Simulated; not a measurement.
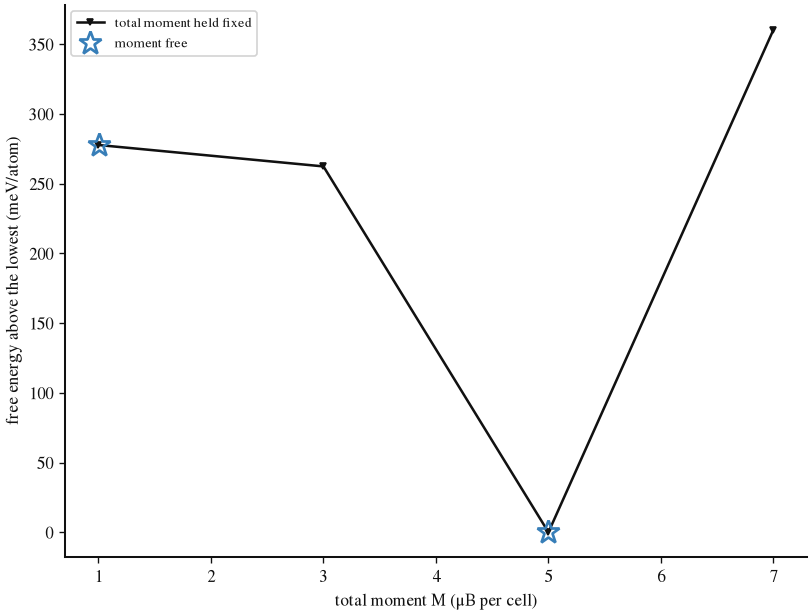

Fixed-spin-moment scan.
The run: MnPtF6 (R-3, 8 atoms in the cell), by the program, DFT, r2SCAN, PAW, plane waves, scalar-relativistic; cutoff 500 eV, 4×4×4 k-mesh, Fermi–Dirac smearing of 0.1 eV, collinear spins.

**What does the curve say about the magnetic state?**

Among the held moments the energy is lowest at M = 5 μB. The best free run ends at M = 5.0 μB, at or below every held value. Antiparallel orders weren't tried, and these are the states found from these starts; lower ones may exist.

Cost: 6 timed runs behind this (inputs of 8 atoms) took 39 to 82 s of wall time each (median 54 s), on 2 threads (processor not recorded). The program was a development build.
